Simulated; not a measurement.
CuW$_{7}$O$_{24}$ (cell with a defect)

```yaml
crystal:
  lattice:
    - [0.00000, 0.00000, -7.65226]
    - [7.65226, 0.00000, -3.82613]
    - [0.00000, -7.65226, -3.82613]
  atoms:
    - { symbol: Cu, position: [0.50000, 0.00000, 0.00000] }
    - { symbol: W, position: [0.00000, 0.00000, 0.00000] }
    - { symbol: W, position: [0.25816, 0.00000, 0.48369] }
    - { symbol: W, position: [0.74184, 0.00000, 0.51631] }
    - { symbol: W, position: [0.25816, 0.48369, 0.00000] }
    - { symbol: W, position: [0.74184, 0.51631, 0.00000] }
    - { symbol: W, position: [0.50000, 0.50000, 0.50000] }
    - { symbol: W, position: [0.00000, 0.50000, 0.50000] }
    - { symbol: O, position: [0.25000, 0.50000, 0.50000] }
    - { symbol: O, position: [0.75000, 0.50000, 0.50000] }
    - { symbol: O, position: [0.00000, 0.50000, 0.00000] }
    - { symbol: O, position: [0.50000, 0.50000, 0.00000] }
    - { symbol: O, position: [0.00000, 0.00000, 0.50000] }
    - { symbol: O, position: [0.50000, 0.00000, 0.50000] }
    - { symbol: O, position: [0.24270, 0.00000, 0.00000] }
    - { symbol: O, position: [0.75730, 0.00000, 0.00000] }
    - { symbol: O, position: [0.62466, 0.49940, 0.25129] }
    - { symbol: O, position: [0.12405, 0.50060, 0.25129] }
    - { symbol: O, position: [0.37534, 0.50060, 0.74871] }
    - { symbol: O, position: [0.87595, 0.49940, 0.74871] }
    - { symbol: O, position: [0.37412, 0.00000, 0.25176] }
    - { symbol: O, position: [0.87387, 0.00000, 0.25227] }
    - { symbol: O, position: [0.62588, 0.00000, 0.74824] }
    - { symbol: O, position: [0.12613, 0.00000, 0.74773] }
    - { symbol: O, position: [0.37412, 0.25176, 0.00000] }
    - { symbol: O, position: [0.87387, 0.25227, 0.00000] }
    - { symbol: O, position: [0.12405, 0.25129, 0.50060] }
    - { symbol: O, position: [0.62466, 0.25129, 0.49940] }
    - { symbol: O, position: [0.12613, 0.74773, 0.00000] }
    - { symbol: O, position: [0.62588, 0.74824, 0.00000] }
    - { symbol: O, position: [0.37534, 0.74871, 0.50060] }
    - { symbol: O, position: [0.87595, 0.74871, 0.49940] }
```

Spin-polarised.

The calculation used DFT PBE, scalar-relativistic, plane waves, PAW.

The density is the valence pseudo-density of a PAW calculation; it isn't the true density close to the nuclei.

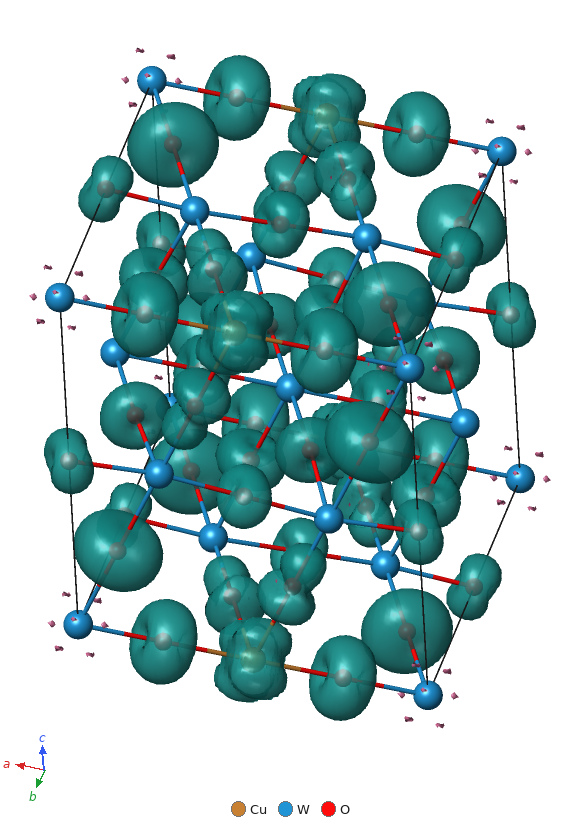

Figure 1. Isosurfaces of the spin density (up minus down) at +0.02 (teal) and −0.02 e/Å³ (pink), seen at an oblique angle. Sticks mark near contacts.

Question: Describe the spin distribution.

Answer: The largest spin moments sit on Cu: +0.6 μB in one cell of 32 atoms, with smaller moments on O (up to +0.21 μB): with much of the spin spread outside that site. The cell of the calculation (32 atoms) carries 2.9 μB of net spin moment.

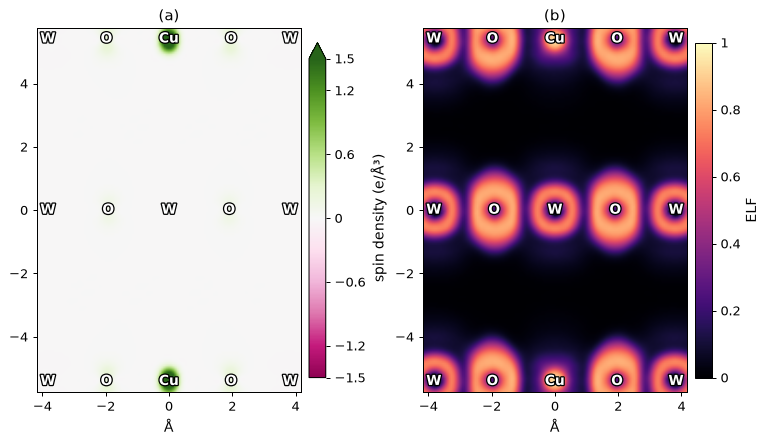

Figure 2. (a) spin density; (b) ELF on the (011̄) plane of the calculation cell.

Question: What do the fields say about this system?

Answer: The section cuts through Cu, W and O sites. W–O (1.86 Å): the ELF peaks at about 0.80 in the valence shell of O, 0.5 Å from its nucleus, and drops to about 0.25 between the two atoms. W–O (1.91 Å): the ELF peaks at about 0.85 in the valence shell of O, 0.6 Å from its nucleus, and drops to about 0.25 between the two atoms. Cu–O (1.97 Å): the ELF peaks at about 0.85 in the valence shell of O, 0.6 Å from its nucleus, and is about 0.20 at the midpoint (no localised pair shows between them). The features right at Cu and W lie inside the PAW spheres, where the map follows smoothed inner orbitals and isn't to be read closely.

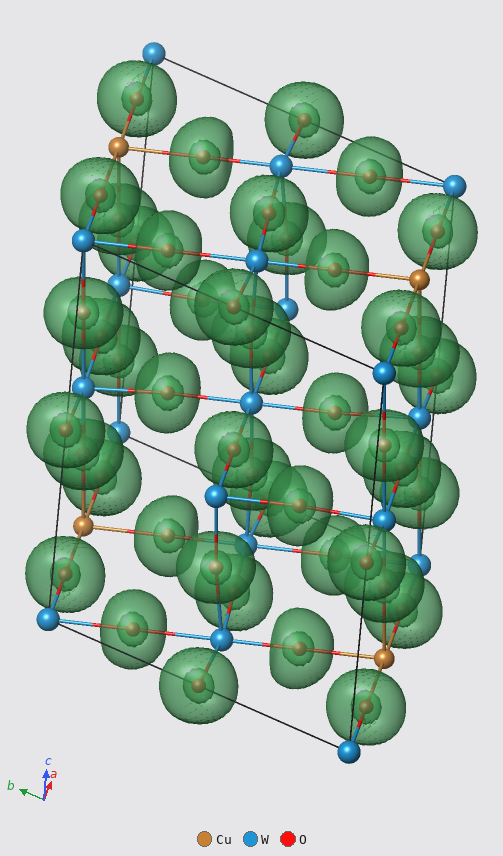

Figure 3. Isosurface of the ELF at 0.7 (green), seen at an oblique angle. Core shells and regions of very low density are left out. Sticks mark near contacts.

Question: Describe the localisation domains.

Answer: The surface consists of 24 regions wrapped around O (the valence shell of each), counted in one cell of 32 atoms. Any copies at cell faces, edges or corners count once.


W–O (1.77 Å): the ELF peaks at about 0.75 in the valence shell of O, 0.5 Å from its nucleus, and drops to about 0.25 between the two atoms. Cu–O (1.93 Å): the ELF peaks at about 0.85 in the valence shell of O, 0.6 Å from its nucleus, and is about 0.20 at the midpoint: no shared electron pair shows on this line.

Question: Metal or insulator at this level of theory?

Answer: It is metallic or semimetallic at this level of theory: no gap opens.

A run of the PBE relaxation behind this (32 atoms in its input) needed 54 s on 4 threads of Arm Neoverse V2, with a peak memory of 1.7 GiB. Launch command: `dft run input.yaml --threads 4 --pin off --max-ram 8192MiB --backend cpu --events-out ev --progress --plain --runs-dir out`. The host was shared, so the time is rough. The program was a development build.
